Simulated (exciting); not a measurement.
## Energy of CdAg along an even scaling of the cell

System: CdAg (Pm-3m, 2 atoms in the cell).
Method: Kohn-Sham DFT of a periodic cell, PBEsol, all-electron LAPW+lo, shipped species files, no spin polarisation (exciting sodium).

The 7 runs differ only in the geometry, by an even scaling of the cell at fixed fractional positions. The structure derives from an entry of the Crystallography Open Database.

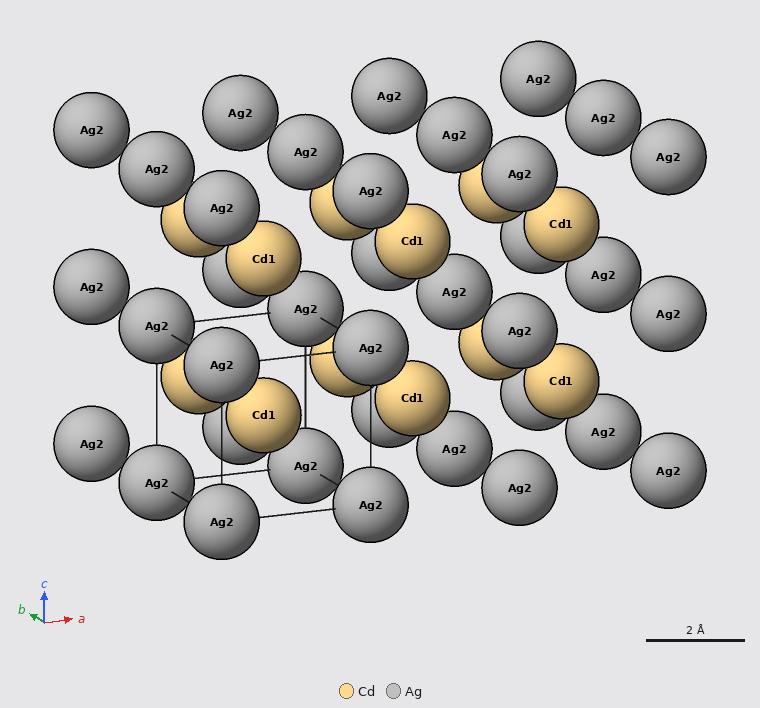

Figure 1. The structure of run 4 (spheres-only view of the cell of the calculation, repeated 3 × 2 × 2, seen slightly off an axis; atoms are numbered from 1 in the order of the input). An atom can appear more than once, as a periodic image.

### Input of run 4
```
<input>
  <title>CdAg</title>
  <structure speciespath="./" tshift="false">
    <crystal scale="1">
      <basevect>6.292787995004 0.000000000000 0.000000000000</basevect>
      <basevect>0.000000000000 6.292787995004 0.000000000000</basevect>
      <basevect>0.000000000000 0.000000000000 6.292787995004</basevect>
    </crystal>
    <species speciesfile="Cd.xml" rmt="2.3">
      <atom coord="0.500000000000 0.500000000000 0.500000000000"/>
    </species>
    <species speciesfile="Ag.xml" rmt="2.3">
      <atom coord="0.000000000000 0.000000000000 0.000000000000"/>
    </species>
  </structure>
  <groundstate do="fromscratch" ngridk="8 8 8" rgkmax="9" gmaxvr="14" lmaxapw="10" lmaxmat="10" lmaxvr="8" xctype="GGA_PBE_SOL" stype="Fermi Dirac" swidth="0.00183747" nempty="14" ValenceRelativity="iora*" epsengy="1e-05" epspot="1e-05" maxscl="60" tforce="true" outputlevel="normal"/>
</input>
```

Command:
```bash
OMP_NUM_THREADS=1 exciting_smp
```

Lattice vectors (Å) and fractional positions of run 4:
```
   3.330000    0.000000    0.000000
   0.000000    3.330000    0.000000
   0.000000    0.000000    3.330000
Cd  0.500000  0.500000  0.500000
Ag  0.000000  0.000000  0.000000
```

Run 6 has the same physical settings and fractional positions; its lattice vectors (Å) are:
```
   3.373821    0.000000    0.000000
   0.000000    3.373821    0.000000
   0.000000    0.000000    3.373821
```

### Results, with one run withheld

| run | volume per atom (Å³) | free energy per atom, from the lowest run given (meV) |
| --- | --- | --- |
| 1 | 17.355 | 11.23 |
| 2 | 17.724 | 3.07 |
| 3 | 18.094 | 0.00 |
| 4 | 18.463 | 1.33 |
| 5 | 18.832 | 6.64 |
| 6 | 19.202 | ? |
| 7 | 19.571 | 28.50 |

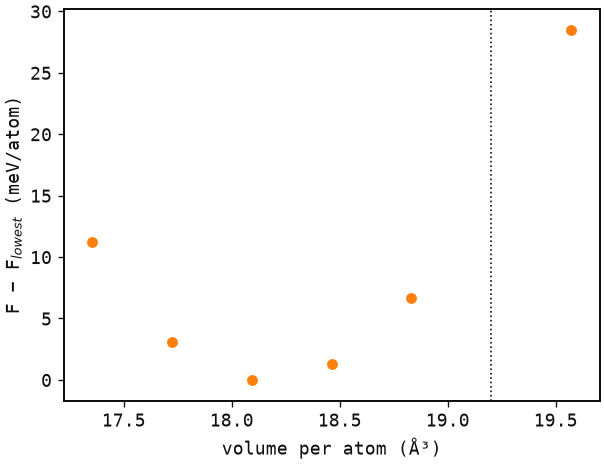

Figure 2. Free energy per atom of the runs given; the dotted line marks run 6.

Fit the runs given and predict run 6.

A cubic polynomial in V^(−2/3) (the Birch–Murnaghan form), fitted to the 6 runs given, misses them by at most 0.07 meV per atom. With x = V^(−2/3) − 0.14392 Å⁻², it reads F = 0.24032 − 910.96 x + 5.7557e+05 x² − 1.2149e+06 x³ (meV per atom). At run 6 it gives 15.89 meV per atom, and the run itself gives 16.25. The fit has its minimum at 18.165 Å³ per atom, where V d²F/dV² gives 94 GPa: the bulk modulus at this level, since symmetry fixes the shape and the positions.

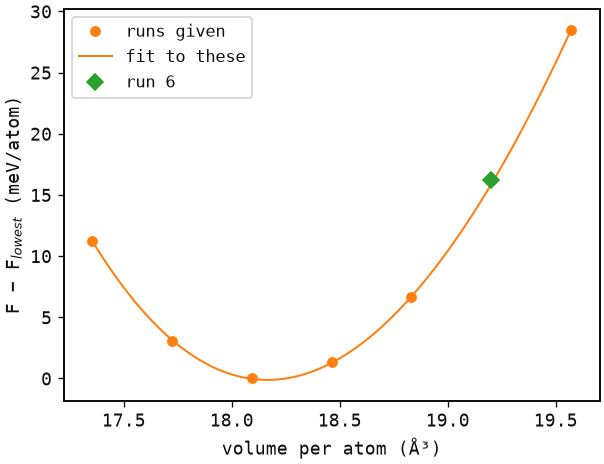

Figure 3. The fit and the withheld run.

### Some lines of the output (run 6)
```
[...]
 Total energy                               :    -10908.23537516
 Fermi energy                               :         0.27150707
 DOS at Fermi energy (states/Ha/cell)       :         3.26446396
 Absolute change in total energy   (target) :  0.208042E-03  ( 0.100000E-04)
 Total energy                               :    -10908.23537238
 Fermi energy                               :         0.27150709
 DOS at Fermi energy (states/Ha/cell)       :         3.26446352
 Absolute change in total energy   (target) :  0.278067E-05  ( 0.100000E-04)
 Total energy                               :    -10908.23537327
 Fermi energy                               :         0.27150710
 DOS at Fermi energy (states/Ha/cell)       :         3.26444723
 Absolute change in total energy   (target) :  0.892143E-06  ( 0.100000E-04)
 Total energy                               :    -10908.23537312
 DOS at Fermi energy (states/Ha/cell)       :         3.26444729
```

Wall-clock times with 2 atoms in the input: PBEsol equation of state (6 runs), 55 to 64 s each; PBEsol single point, 83 s. They ran on one thread of Arm Neoverse V2. Each time covers all that its run computed. The hosts were shared with other jobs, which can slow a run.
